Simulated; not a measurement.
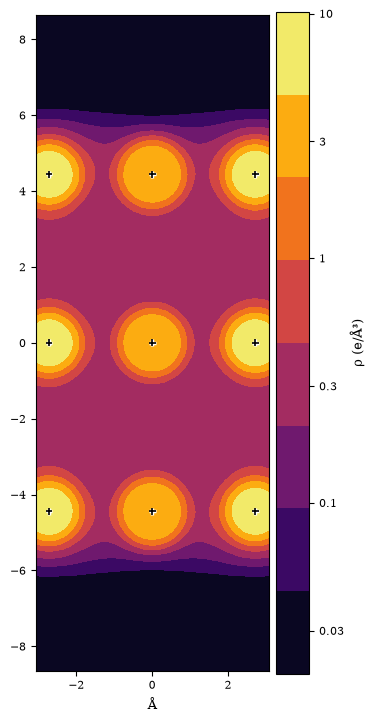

The valence charge density (pseudo) on a plane through atoms (crosses mark nuclei in the plane).

Theory: DFT PBEsol, scalar-relativistic, plane waves, PAW.

Candidates:
A. CdHgTe2 (slab), a = 4.60 Å, b = 4.60 Å, c = 27.17 Å, α = 90.00°, β = 90.00°, γ = 120.00°. 
B. Bi2Te3 (slab), a = 4.38 Å, b = 4.38 Å, c = 32.57 Å, α = 90.00°, β = 90.00°, γ = 120.00°. Built by placing these elements on a known structure type.
C. TaRu (slab), a = 3.14 Å, b = 4.44 Å, c = 23.88 Å, α = 90.00°, β = 90.00°, γ = 90.00°. Not relaxed (largest force component 1.8 eV/Å); computed without spin polarisation.

### Which system is this?

Candidate C: TaRu on the (110) plane of the calculation cell, a cut from vacuum to vacuum, which holds Ta and Ru. Ta–Ru (2.72 Å): the density is about 0.38 e/Å³ at the midpoint.

Run times: 3 timed runs behind this (PBEsol single point; inputs of 8 to 10 atoms) took 49 to 86 s of wall time each, on 4 threads of Arm Neoverse V2 or Intel Xeon at 2.5 GHz (Skylake/Cascade Lake). The hosts were shared, so the times are rough. The program was a development build.
